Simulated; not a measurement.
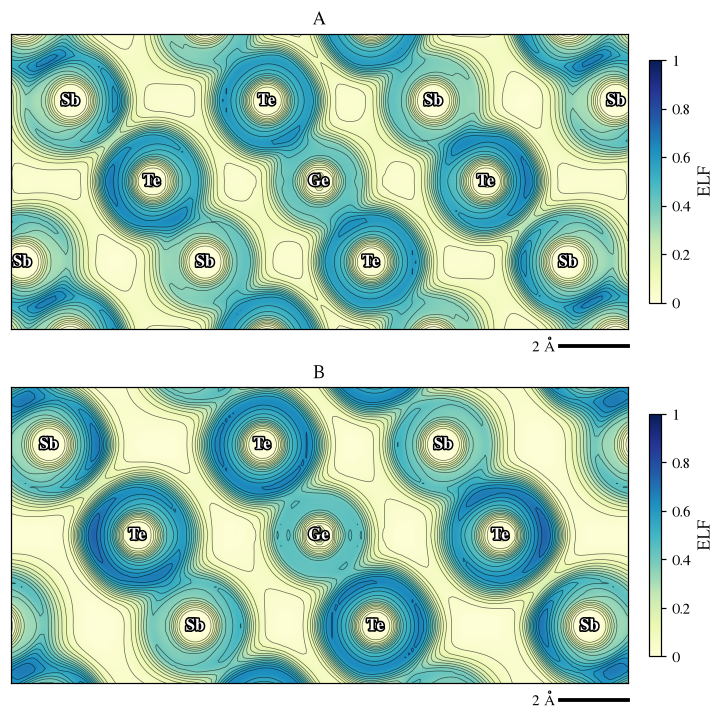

GeSb4Te4. The electron localisation function of two cells that differ in size and shape, on the (110) plane of each (indices in the axes of the calculation cell), at one length scale and on one colour scale: B has 37.1 Å³ an atom and A 27.0.

Space group P-3m1; a cell that goes back to a database of computed crystals (as listed there, or changed since), not necessarily the ambient phase.

The calculation used DFT PBE, scalar-relativistic, plane waves, PAW.

Q: What changes from the larger cell to the smaller?

A: From the larger cell to the smaller, the shortest Sb–Te contact goes from 3.19 to 2.87 Å, and the density at its midpoint from 0.24 to 0.38 e/Å³; Ge–Te goes from 3.18 to 2.86 Å, and the density at its midpoint from 0.19 to 0.32 e/Å³, the ELF there from 0.50 to 0.60; the pressure goes from −5 to 11 GPa.

Cost: of two timed runs behind this (PBE single point; inputs of 9 atoms), the shorter took 36 s of wall time and the longer 44 s, on 2 threads of Arm Neoverse V2. The hosts were shared, so the times are rough. The program was a development build.
